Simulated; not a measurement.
## Single-point calculation, with input and output: ZnO (part 2 of 2)

Continued. System: ZnO (slab, 24 atoms in the cell). Method: DFT PBE, scalar-relativistic, plane waves, PAW, no spin polarisation; cutoff 420 eV, 6×6×1 k-mesh, Gaussian smearing of 0.1 eV. The structure derives from an entry of the Crystallography Open Database. It belongs to a series of runs on one base structure; here: the substrate alone at its places in the stack.

Geometry of the input (Å; fractional positions):
```
5.6802  0.0000  0.0000
-2.8401  4.9192  0.0000
0.0000  0.0000  31.2934
O  0.6672  0.6661  0.2497
O  0.3339  -0.0005  0.2497
O  0.0005  0.3328  0.2491
Zn 0.3334  0.3328  0.2584
Zn 0.0005  0.6657  0.2584
Zn 0.6676  -0.0001  0.2584
O  0.3330  0.3327  0.3282
O  0.0006  0.6652  0.3282
O  0.6681  0.0003  0.3282
Zn 0.6672  0.6661  0.3425
Zn 0.3339  -0.0006  0.3425
Zn 0.0006  0.3328  0.3433
O  0.6673  0.6660  0.4100
O  0.3340  -0.0006  0.4101
O  0.0006  0.3327  0.4117
Zn 0.3368  0.3328  0.4265
Zn 0.0006  0.6688  0.4264
Zn 0.6646  -0.0034  0.4264
O  0.3375  0.3327  0.4938
O  0.0006  0.6693  0.4938
O  0.6641  -0.0042  0.4938
Zn 0.6674  0.6659  0.5139
Zn 0.3341  -0.0008  0.5137
Zn 0.0007  0.3326  0.5075
```

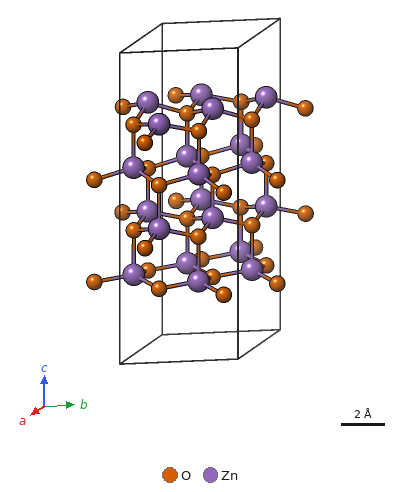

The input geometry (ball-and-stick view of the cell of the calculation, with the vacuum cut short, seen slightly off an axis; bonded neighbours outside the cell are drawn too).

### Output, continued
```
  k-point 0: bands = ["-20.3033", "-19.8030", "-19.8029", "-19.0992", "-18.6059", "-18.5917", "-18.2291", "-17.6820", "-17.6819", "-17.6372", "-17.2106", "-17.2086", "-8.6209", "-8.6206", "-8.3476", "-8.3424", "-8.3422", "-8.0633", "-8.0632", "-8.0561", "-7.9065", "-7.6587", "-7.6587", "-7.6226", "-7.6225", "-7.3458", "-7.3457", "-7.3234", "-7.3117", "-7.3032", "-7.3031", "-7.0274", "-6.9386", "-6.9386", "-6.7010", "-6.7008", "-6.4841", "-6.4841", "-6.4531", "-6.4530", "-6.4148", "-6.3198", "-6.3197", "-6.2999", "-6.2244", "-6.2244", "-6.1840", "-6.1839", "-6.1767", "-6.0255", "-6.0254", "-5.9943", "-5.9038", "-5.9031", "-5.9029", "-5.9023", "-5.8287", "-5.8287", "-5.7635", "-5.7488", "-5.5410", "-5.5410", "-5.5330", "-5.5290", "-5.4663", "-5.4662", "-5.2575", "-5.2574", "-5.2003", "-5.2003", "-5.1954", "-5.1953", "-5.0940", "-5.0632", "-5.0632", "-4.7887", "-4.7887", "-4.7370", "-4.7314", "-4.6329", "-4.6328", "-4.5600", "-4.5598", "-4.2693", "-4.1568", "-4.1568", "-3.9196", "-3.9195", "-3.8163", "-3.8163", "-3.2350", "-3.2350", "-3.2274", "-3.2271", "-3.0347", "-2.6969", "-2.6694", "-1.9946", "-1.8538", "-1.8538", "-1.7688", "-1.7688", "-1.1496", "-1.0357", "-1.0309", "-0.9053", "-0.9053", "-0.4321", "-0.4321", "0.7612", "1.6839", "1.7964", "2.1595", "2.3833", "2.7914", "3.5216", "3.8682", "4.3562", "4.3581", "4.7668", "5.1905", "5.1906", "5.7799", "5.8014", "6.1170", "6.1944", "6.2449", "6.2449", "6.6660", "6.6661", "6.7538", "7.3520"]
  k-point 1: bands = ["-20.2653", "-19.8270", "-19.8184", "-19.0613", "-18.6270", "-18.6101", "-18.1882", "-17.7087", "-17.6992", "-17.6040", "-17.2299", "-17.2226", "-8.6427", "-8.5859", "-8.4024", "-8.3715", "-8.3215", "-8.2138", "-8.1237", "-8.0065", "-7.9011", "-7.6739", "-7.6715", "-7.6555", "-7.6394", "-7.4414", "-7.4068", "-7.3675", "-7.3047", "-7.2665", "-7.1369", "-7.0123", "-6.9847", "-6.9388", "-6.8296", "-6.8020", "-6.5009", "-6.4854", "-6.4522", "-6.4433", "-6.4290", "-6.4077", "-6.3997", "-6.3391", "-6.2480", "-6.1863", "-6.1752", "-6.1266", "-6.1121", "-6.0878", "-6.0330", "-5.9768", "-5.9520", "-5.9494", "-5.9303", "-5.8830", "-5.7858", "-5.7684", "-5.6410", "-5.6333", "-5.6015", "-5.5820", "-5.5166", "-5.5088", "-5.4174", "-5.4000", "-5.2404", "-5.2302", "-5.2245", "-5.2007", "-5.1696", "-5.1512", "-5.1490", "-5.0644", "-4.9777", "-4.9743", "-4.8738", "-4.8464", "-4.7816", "-4.5834", "-4.4564", "-4.3029", "-4.2928", "-4.2438", "-4.2172", "-4.0407", "-3.8559", "-3.8314", "-3.6027", "-3.5427", "-3.4967", "-3.3361", "-2.9214", "-2.8798", "-2.8720", "-2.7146", "-2.6887", "-2.3090", "-1.9723", "-1.7840", "-1.7769", "-1.7494", "-1.1604", "-1.0940", "-1.0378", "-1.0345", "-1.0312", "-0.7716", "-0.5666", "1.1053", "1.4512", "1.8279", "2.0130", "2.6457", "3.0325", "3.7186", "3.8484", "4.1614", "4.3831", "4.8826", "4.9747", "5.4365", "5.7414", "5.9494", "5.9643", "6.1578", "6.2909", "6.3433", "6.5435", "6.6195", "6.7291", "6.8915"]
  k-point 2: bands = ["-20.1633", "-19.9060", "-19.8447", "-18.9595", "-18.7027", "-18.6396", "-18.0780", "-17.7964", "-17.7283", "-17.5153", "-17.2960", "-17.2451", "-8.6708", "-8.5806", "-8.5063", "-8.4581", "-8.3717", "-8.2460", "-8.1967", "-8.0472", "-7.7901", "-7.7094", "-7.7007", "-7.6602", "-7.6317", "-7.5409", "-7.4696", "-7.4026", "-7.3960", "-7.2130", "-7.2061", "-7.1095", "-7.0761", "-6.9668", "-6.8289", "-6.7972", "-6.5460", "-6.5391", "-6.5095", "-6.4819", "-6.4168", "-6.3637", "-6.3331", "-6.2941", "-6.2725", "-6.2331", "-6.2069", "-6.1931", "-6.1864", "-6.1039", "-6.0616", "-6.0327", "-5.9738", "-5.9302", "-5.8909", "-5.8768", "-5.8433", "-5.8100", "-5.7590", "-5.7109", "-5.6335", "-5.5954", "-5.3777", "-5.3416", "-5.3321", "-5.2123", "-5.1989", "-5.1882", "-5.1655", "-5.1315", "-5.0930", "-5.0816", "-5.0692", "-5.0112", "-4.9288", "-4.9231", "-4.8905", "-4.8559", "-4.7932", "-4.6660", "-4.5222", "-4.3181", "-4.1212", "-4.0528", "-3.8621", "-3.8228", "-3.6698", "-3.6344", "-3.5716", "-3.5020", "-3.0570", "-2.9304", "-2.8518", "-2.7562", "-2.6903", "-2.6416", "-2.3446", "-2.2820", "-2.2375", "-2.0580", "-1.8198", "-1.8000", "-1.6368", "-1.4077", "-1.0823", "-1.0486", "-1.0314", "-0.9578", "-0.7834", "0.6355", "1.4427", "1.8560", "2.6649", "3.1332", "3.3062", "3.6853", "3.7985", "4.3115", "4.6280", "4.7914", "4.8384", "5.1306", "5.3952", "5.4879", "5.5927", "5.7960", "6.0210", "6.2441", "6.3009", "6.4393", "6.5950", "6.7768"]
  k-point 19: bands = ["-20.0301", "-20.0290", "-19.8566", "-18.8342", "-18.8174", "-18.6520", "-17.9335", "-17.9312", "-17.7414", "-17.4006", "-17.4005", "-17.2554", "-8.6807", "-8.6377", "-8.5727", "-8.4377", "-8.4373", "-8.2220", "-8.1231", "-8.1216", "-7.7621", "-7.7221", "-7.7106", "-7.6373", "-7.6155", "-7.5433", "-7.5250", "-7.4912", "-7.3699", "-7.3597", "-7.2041", "-7.1299", "-7.1091", "-6.8798", "-6.8697", "-6.8209", "-6.5988", "-6.5257", "-6.5205", "-6.4649", "-6.4420", "-6.3990", "-6.3971", "-6.3582", "-6.2080", "-6.2000", "-6.1729", "-6.1570", "-6.1450", "-6.1227", "-6.1126", "-6.0517", "-6.0488", "-5.8980", "-5.8859", "-5.8851", "-5.8720", "-5.7455", "-5.7290", "-5.7138", "-5.6729", "-5.4497", "-5.4423", "-5.3526", "-5.3021", "-5.2495", "-5.2185", "-5.2115", "-5.1527", "-5.0954", "-5.0798", "-5.0662", "-5.0659", "-5.0540", "-5.0455", "-4.9550", "-4.8105", "-4.7688", "-4.7078", "-4.4798", "-4.3360", "-4.2370", "-4.2060", "-4.0954", "-3.8805", "-3.8657", "-3.5437", "-3.5306", "-3.2025", "-3.0352", "-3.0303", "-2.9451", "-2.9266", "-2.8857", "-2.6026", "-2.5963", "-2.3992", "-2.1166", "-2.1117", "-1.9189", "-1.8736", "-1.8261", "-1.8062", "-1.5607", "-1.5589", "-1.0681", "-1.0442", "-1.0387", "-0.3028", "-0.0697", "1.3085", "2.7200", "2.7982", "2.8584", "3.5547", "3.5612", "4.2292", "4.2306", "4.4921", "4.5623", "4.5690", "5.2026", "5.2038", "5.4155", "5.5719", "5.6271", "5.7365", "6.1980", "6.2786", "6.3098", "6.4188", "6.4208"]
```

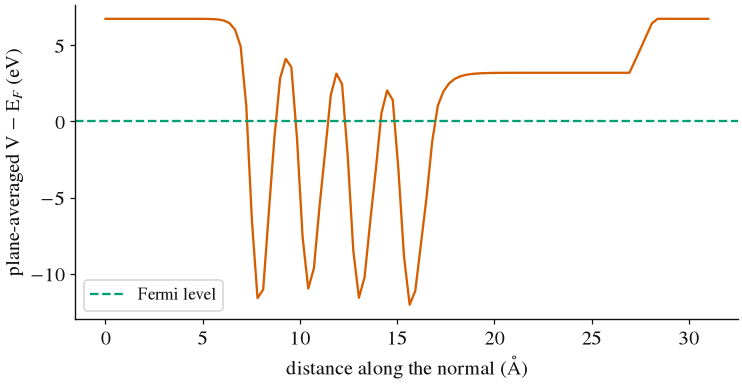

Plane average of the electrostatic potential energy of an electron across the cell, from the Fermi level. The vacuum level lies 3.20 eV above the Fermi level on the upper side and 6.74 eV on the lower.

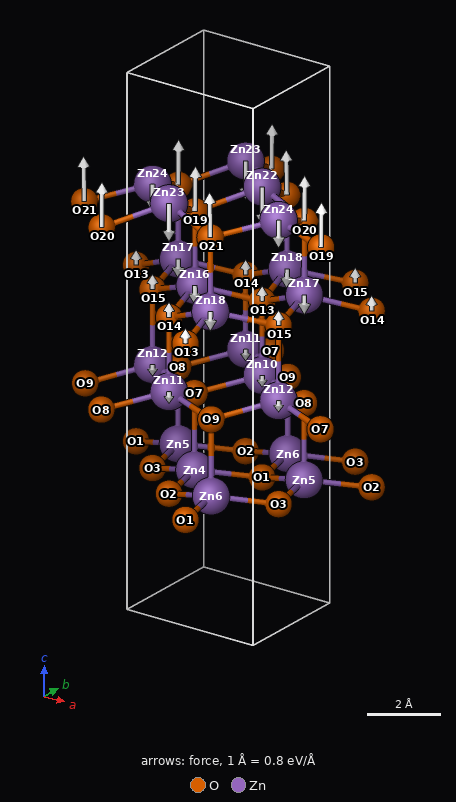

Forces on the atoms as white arrows (ball-and-stick view of the cell of the calculation, with the vacuum cut short, seen slightly off an axis; bonded neighbours outside the cell are drawn too; atoms are numbered from 1 in the order of the input); the smallest are left out. The largest act on O19, O20, O21 (1.05 eV/Å); Zn22 (0.90 eV/Å); Zn23 (0.89 eV/Å); Zn24 (0.65 eV/Å), among others. The geometry is not a stationary point of this energy.

### Summary

```json
{"quantity": "outcome", "value": "converged"}
{"quantity": "electrons treated", "value": "216"}
{"quantity": "free energy", "value": "−46637.1483 eV"}
{"quantity": "work function, top face", "value": "3.20 eV"}
{"quantity": "work function, bottom face", "value": "6.74 eV"}
{"quantity": "Fermi energy", "value": "−0.794 eV"}
{"quantity": "gap on the k-point mesh", "value": "none (metallic)"}
{"quantity": "work function (upper face)", "value": "3.20 eV"}
{"quantity": "largest force (length of the vector)", "value": "1.048 eV/Å"}
{"quantity": "wall time", "value": "14 s (CPU time 1.9 min)"}
{"quantity": "peak memory", "value": "4.6 GiB"}
```

Hardware: 8 threads of AMD EPYC 9R45 (Zen 5). The host was shared with other jobs. The program was a development build.
